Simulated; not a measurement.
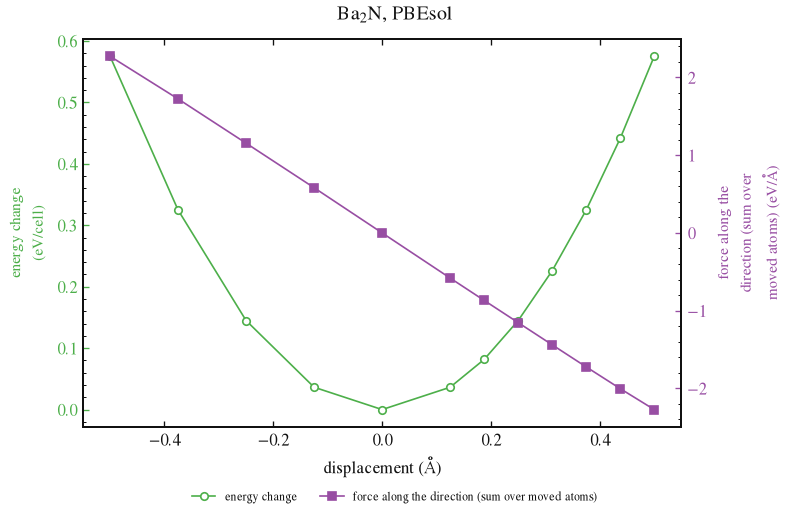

**Figure.** Energy change and force along the direction (sum over moved atoms) against displacement for Ba₂N, space group R-3m (No. 166).

The points at displacement −0.375, −0.125, 0.25 and 0.5 follow from computed ones by symmetry.

The energy rises on both sides of the starting structure, which is therefore the lowest of these points. The energy change is 0.5753 eV/cell at displacement −0.5000 Å and 0.5753 eV/cell at 0.5000 Å; the lowest computed point is at displacement 0.0000 Å (0.0000 eV/cell). The force along the direction (sum over moved atoms) falls from 2.27 eV/Å at displacement −0.5000 Å to −2.27 eV/Å at 0.5000 Å, and changes sign near 0.00 Å. The harmonic force constant k (E = k x²/2 near the start) is 4.66 eV/Å².

Method: all atoms of one element of a crystal moved along a line, all else fixed, by plane-wave density functional theory with PAW datasets, free energies less that of the undisturbed cell; scalar-relativistic. Level: PBEsol, no spin polarisation.

| setting | value |
| --- | --- |
| wave cutoff | 420 eV |
| k mesh | 12×12×12 |
| occupations | Gaussian |
| smearing width | 0.15 eV |
| k shift | (0, 0, 0) (mesh steps) |
| start | as given |
| moved element | Ba |
| direction | (0, 0, 1) (Cartesian unit vector) |

The given structure:
```xyz
3
Lattice="1.9954 1.1520 7.3597 -1.9954 1.1520 7.3597 0.0000 -2.3041 7.3597" Properties=species:S:1:pos:R:3 pbc="T T T"
Ba    0.0000    0.0000    5.8929
Ba    0.0000    0.0000   16.1861
N     0.0000    0.0000    0.0000
```

Note: no spin polarisation, a magnetic state may lie lower; reference crystal is not relaxed.

Timing: 8 of the runs behind this (PBEsol single point; inputs of 3 atoms) took 23 to 32 s of wall time each (median 31 s), on one thread of Arm Neoverse V1. Launch command: `dft run input.yaml --threads 1 --pin off --max-ram 2560MiB --backend cpu --events-out ev --progress --plain --runs-dir out`. The hosts were shared with other jobs. The program was a development build.
